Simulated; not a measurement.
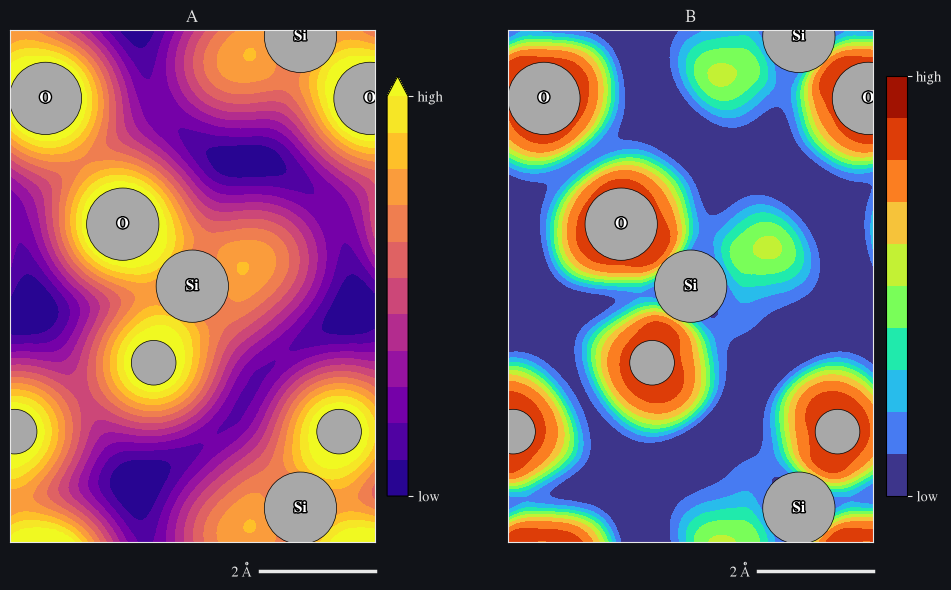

SiO2: 2 fields on the (110) plane of the conventional cell, with unlabelled colour scales. Grey discs cover the atomic cores.

Space group P3₁21; a point of a scan over the structure, not its minimum; not relaxed (largest force 1.5 eV/Å); computed pressure about 8 GPa in this cell; PAW files of the earlier set (soft_1).

These are results of DFT PBEsol, scalar-relativistic, plane waves, PAW, not measurements.

The panels show electron localisation function and valence pseudo-density in some order. Assign them.

Panel A: valence pseudo-density. Panel B: electron localisation function. From the grid: Si–O (1.63 Å): the density is about 1.2 e/Å³ at the midpoint; the ELF peaks at about 0.85 between the atoms: a short, strongly polar bond.

The PBEsol single point behind this (9 atoms in its input) took 22 s on 2 threads of Arm Neoverse N1, with a peak memory of 0.41 GiB. The host was shared with other jobs. The program was a development build.
